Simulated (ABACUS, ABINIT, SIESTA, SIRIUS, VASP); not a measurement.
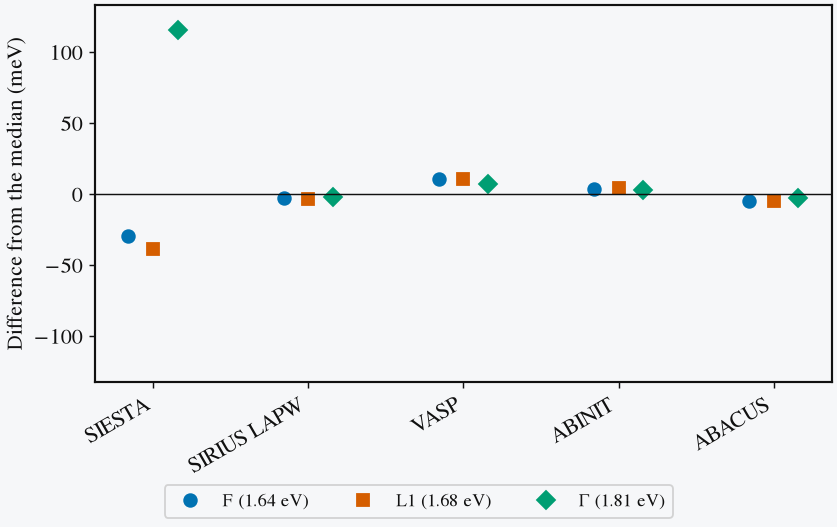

Lowest conduction level at each named k point, counted from the valence-band top at Z, for MoS2, space group P1 (No. 1), 3 atoms in the cell, atoms moved at random, drawn with an rms of 0.05 Å; a = 6.41 Å, b = 6.41 Å, c = 6.41 Å, α = 28.52°, β = 28.52°, γ = 28.52°. Five programs ran PBE (no spin polarisation, no spin-orbit coupling) on the same cell and 10×10×10 k mesh. The plot shows each result less the median of the plane-wave and all-electron runs, which the legend gives. In reduced coordinates of the cell that was run, F is (0.5, 0.5, 0), L1 is (0, 0, −0.5) and Z is (0.5, 0.5, 0.5). The smallest gap over all k points computed is less than these values: 0.89 eV in ABACUS, from the valence top at Z to the conduction bottom at a point off the named ones.

Question: How well do the programs agree?

Answer: The plane-wave and all-electron programs (ABACUS, ABINIT, VASP and SIRIUS LAPW) agree within 17 meV at these points. SIESTA departs by up to +115 meV (at Γ).

| program | kind | valence electrons | F (eV) | L1 (eV) | Γ (eV) |
| --- | --- | --- | --- | --- | --- |
| SIESTA | local basis | 26 | 1.606 | 1.639 | 1.923 |
| SIRIUS LAPW | all-electron | – | 1.632 | 1.674 | 1.805 |
| VASP | plane waves | 26 | 1.646 | 1.688 | 1.814 |
| ABINIT | plane waves | 26 | 1.639 | 1.682 | 1.810 |
| ABACUS | plane waves | 26 | 1.630 | 1.673 | 1.804 |

Settings. PseudoDojo 0.4 standard (PBE files), Fermi-Dirac smearing of 0.05 eV (SIESTA 5.4.2). all-electron FP-LAPW, Fermi-Dirac smearing of 0.05 eV (SIRIUS). VASP PAW PBE potentials, release 64 (Mo_sv, S), 520 eV cutoff, Fermi-Dirac smearing of 0.05 eV (VASP 6.6.1). JTH PAW PBE v2.0, 544 eV cutoff, Fermi-Dirac smearing of 0.05 eV (ABINIT 10.8.3 (patched build)). PseudoDojo NC SR 0.4.1 PBE standard, 1102 eV cutoff, Fermi-Dirac smearing of 0.05 eV (ABACUS 3.10.1).

Spin-orbit coupling is left out, which matters for Mo. LDA, GGA and most meta-GGA functionals understate gaps. SIESTA: the basis of atomic orbitals isn't converged, which shifts gaps and empty levels.

Wall time with 3 atoms in the input: PBE single point in ABINIT, 24 min on one thread. The times give a sense of scale. The hosts were shared, so the times are rough.
